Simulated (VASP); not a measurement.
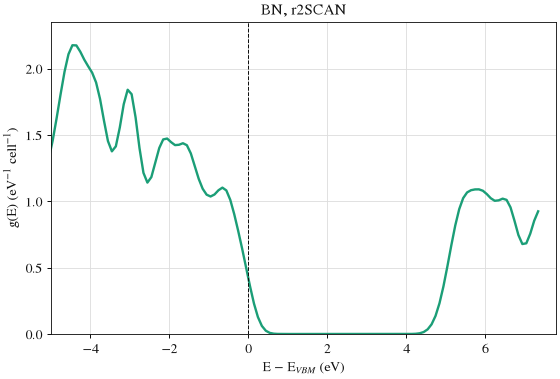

Density of states. Energies are counted from the top of the valence band. The DOS curve is built from the levels of the k mesh with Gaussians 0.55 eV wide, which also blur the band edges; ripples of that width can come from the mesh.

System: layered hexagonal BN, space group P6_3/mmc, 4 atoms in the cell.

```cif
data_structure
_symmetry_space_group_name_H-M 'P6_3/mmc'
_symmetry_Int_Tables_number 194
_cell_length_a 2.5065
_cell_length_b 2.5065
_cell_length_c 6.5737
_cell_angle_alpha 90.000
_cell_angle_beta 90.000
_cell_angle_gamma 120.000
_cell_volume 35.77
loop_
_atom_site_label
_atom_site_type_symbol
_atom_site_symmetry_multiplicity
_atom_site_Wyckoff_symbol
_atom_site_fract_x
_atom_site_fract_y
_atom_site_fract_z
_atom_site_occupancy
B1 B 2 c 0.33333 0.66667 0.25000 1
N1 N 2 d 0.33333 0.66667 0.75000 1
```

Computed with VASP: r2SCAN, VASP PAW PBE potentials, release 64 (B, N), no spin polarisation, no spin-orbit coupling, 12×12×4 k mesh, 520 eV cutoff.

### Metal or insulator, going by the density of states?

There is a gap; over the k points computed it is 4.81 eV (indirect; the smallest direct gap on the k mesh is 5.26 eV).

The PAW data sets were made with another functional. LDA, GGA and most meta-GGA functionals understate gaps.

Run time: the r2SCAN band structure behind this (4 atoms in its input) took 2.5 min on 2 MPI ranks of AMD EPYC 9R45 (Zen 5). The command was `mpirun -np 2 vasp_std > vasp.out`. The host was shared, so the time is rough.
